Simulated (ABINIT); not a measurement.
MgTe

The calculation's input:

```
# Pseudopotentials
pp_dirpath "./"
pseudos "Te.GGA_PBE-JTH.xml, Mg.GGA_PBE-JTH.xml"

# Structure
acell 7.9638618848 7.9638618847 12.9675119008
rprim
     1.0000000000     0.0000000000     0.0000000000
    -0.5000000000     0.8660254038     0.0000000000
     0.0000000000     0.0000000000     1.0000000000
ntypat 2
znucl 52 12
natom 4
typat 1 1 2 2
xred
     0.6666666667     0.3333333333     0.7500000000
     0.3333333333     0.6666666667     0.2500000000
     0.0000000000     0.0000000000     0.0000000000
     0.0000000000     0.0000000000     0.5000000000

# Plane-wave basis
ecut 19.0
pawecutdg 38.0
pawxcdev 0

# k points
kptopt 1
ngkpt 7 7 4
nshiftk 1
shiftk 0.0 0.0 0.0

# Exchange and correlation
ixc 11

# Bands and occupations
nband 20
occopt 3
tsmear 0.05 eV

# SCF cycle
nstep 100
tolvrs 1.0e-9

# Output
iomode 3
prtwf 0
prteig 0
prtebands 0
prtvol 2
prtden 1
prtvha 1
prtvclmb 1
prtpot 1
```

Launched as:

```sh
abinit run.abi > log 2>&1
```

Below, planes, directions and counts refer to the conventional cell (a = 4.21 Å, b = 4.21 Å, c = 6.86 Å, α = 90.00°, β = 90.00°, γ = 120.00°).

Space group P6₃/mmc; a structure from a database of computed crystals, not necessarily the ambient phase.

Method: Kohn-Sham DFT of a periodic cell, PBE, JTH PAW PBE v2.0 in ABINIT 10.8.3.

> Predict the valence pseudo-density between the atoms.

Mg–Te (2.98 Å): ρ is about 0.23 e/Å³ halfway.

> Metal or insulator at this level of theory?

It is gapped, with a Kohn–Sham gap of 1.0 eV on the k-point mesh, an upper bound to the gap of this method.

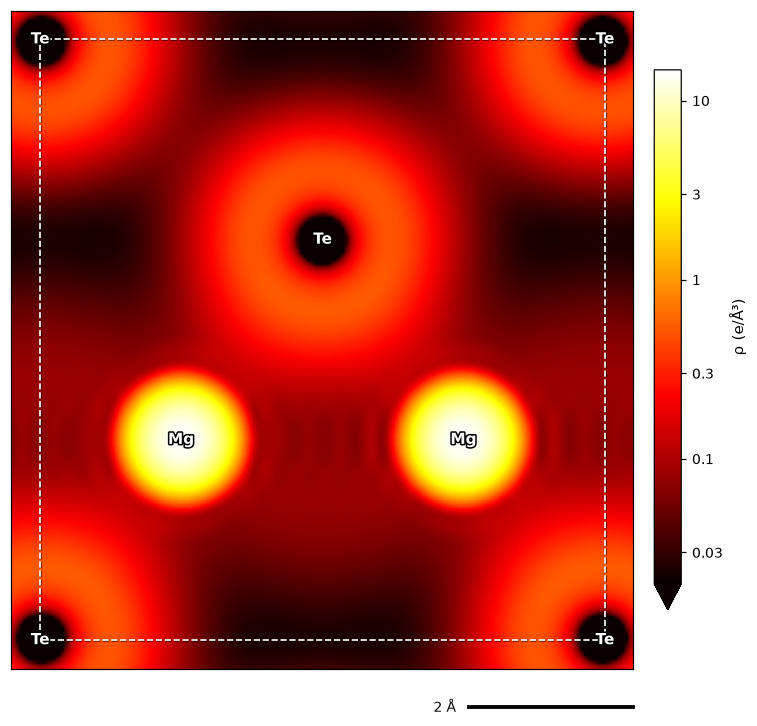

Computed valence pseudo-density on the (110) plane of the conventional cell. 

Timing: the PBE single point behind this (4 atoms in its input) took 41 s of wall time on one thread of Arm Neoverse V2. The host was shared with other jobs, which can slow a run.
